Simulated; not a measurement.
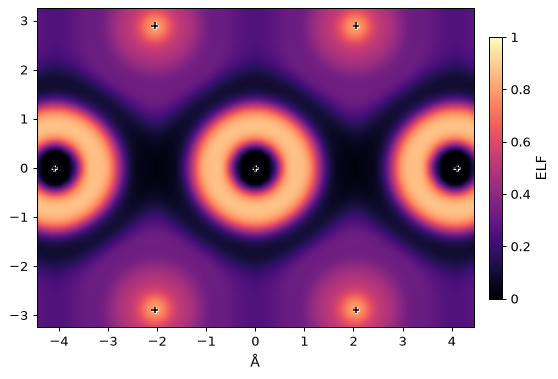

The electron localisation function on a plane through atoms (crosses mark nuclei in the plane).

These are results of DFT PBEsol, scalar-relativistic, plane waves, PAW, not measurements.

Candidates:
A. BaHg, a = 4.10 Å, b = 4.10 Å, c = 4.10 Å, α = 90.00°, β = 90.00°, γ = 90.00°. Space group Pm-3m; a structure from a database of computed crystals, not necessarily the ambient phase; changed on purpose from its base cell (strained, and its atoms moved where the space group lets them).
B. Hg, a = 3.65 Å, b = 3.65 Å, c = 5.29 Å, α = 90.00°, β = 90.00°, γ = 120.00°. Space group P6₃/mmc; a structure from a database of computed crystals, not necessarily the ambient phase; changed on purpose from its base cell (strained, and its atoms moved where the space group lets them); computed pressure about −3 GPa in this cell.
C. Ag, a = 2.88 Å, b = 2.88 Å, c = 4.78 Å, α = 90.00°, β = 90.00°, γ = 120.00°. Space group P6₃/mmc; changed on purpose from its base cell (strained and moved within a subgroup); computed pressure about −3 GPa in this cell.

> Which candidate gave the map?

Candidate A: BaHg on the (011̄) plane of the conventional cell, which holds Ba and Hg. Ba–Hg (3.55 Å): the ELF is about 0.10 at the midpoint (no shared electron pair shows on this line).

Time and hardware: 3 timed runs behind this (PBEsol single point; inputs of 2 atoms) took 11 to 18 s of wall time each, on one thread (processor not recorded). Launch command: `dft run input.yaml --threads 1 --pin off --max-ram 1331MiB --backend cpu --events-out ev --progress --plain --runs-dir out`. The program was a development build.
